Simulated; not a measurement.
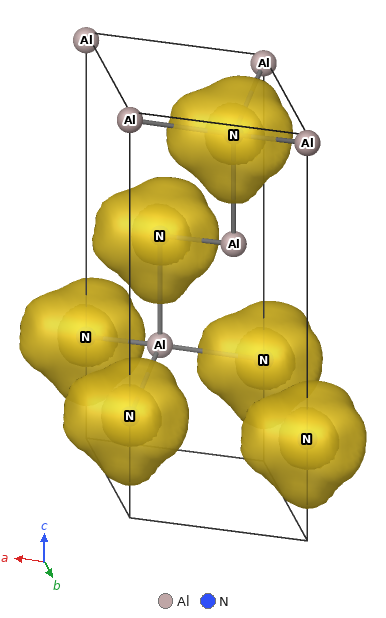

*AlN. Isosurface of the ELF at 0.75 (yellow), seen at an oblique angle. Only the valence region is drawn (cores and ρ < 0.01 e/Å³ removed). Sticks mark near contacts.*

Space group R3m; a structure from a database of computed crystals, not necessarily the ambient phase; changed on purpose from its base cell (all Al atoms moved -0.150 Å, as atom 1 towards its neighbour atom 2 (N) at 1.891 A); not relaxed (largest force 1.5 eV/Å).

Computed with an electronic-structure code, DFT LDA, scalar-relativistic, plane waves, PAW.

In a PAW calculation such maps are meaningful between the atoms, not at the nuclei.

```cif
data_structure
_symmetry_space_group_name_H-M 'P 1'
_symmetry_Int_Tables_number 1
_cell_length_a 3.0886
_cell_length_b 3.0886
_cell_length_c 7.5656
_cell_angle_alpha 90.000
_cell_angle_beta 90.000
_cell_angle_gamma 120.000
_cell_volume 62.50
loop_
_atom_site_label
_atom_site_type_symbol
_atom_site_fract_x
_atom_site_fract_y
_atom_site_fract_z
_atom_site_occupancy
Al1 Al 0.00000 0.00000 0.98017 1
Al2 Al 0.33333 0.66667 0.64684 1
Al3 Al 0.66667 0.33333 0.31351 1
N1 N 0.33333 0.66667 0.91667 1
N2 N 0.66667 0.33333 0.58333 1
N3 N 0.00000 0.00000 0.25000 1
```

### Describe the localisation domains.

The ELF exceeds this value in three regions on N in which the atom's valence shell and bonds are merged, counted in one cell of 6 atoms. Regions shared between cells count once.

Values along some short contacts:
Al–N (1.85 Å): the ELF peaks at about 0.90 in the valence shell of N, 0.8 Å from its nucleus, and is about 0.85 at the midpoint. Al–N (2.04 Å): the ELF peaks at about 0.90 in the valence shell of N, 0.8 Å from its nucleus, and is about 0.85 at the midpoint.

Time and hardware: the LDA single point behind this (2 atoms in its input) needed 2.7 s (wall time) on one thread of Arm Neoverse V2, with a peak memory of 0.28 GiB. Launch command: `dft run input.yaml --threads 1 --pin off --max-ram 2560MiB --backend cpu --events-out ev --progress --plain --runs-dir out`. The host was shared with other jobs. The program was a development build.
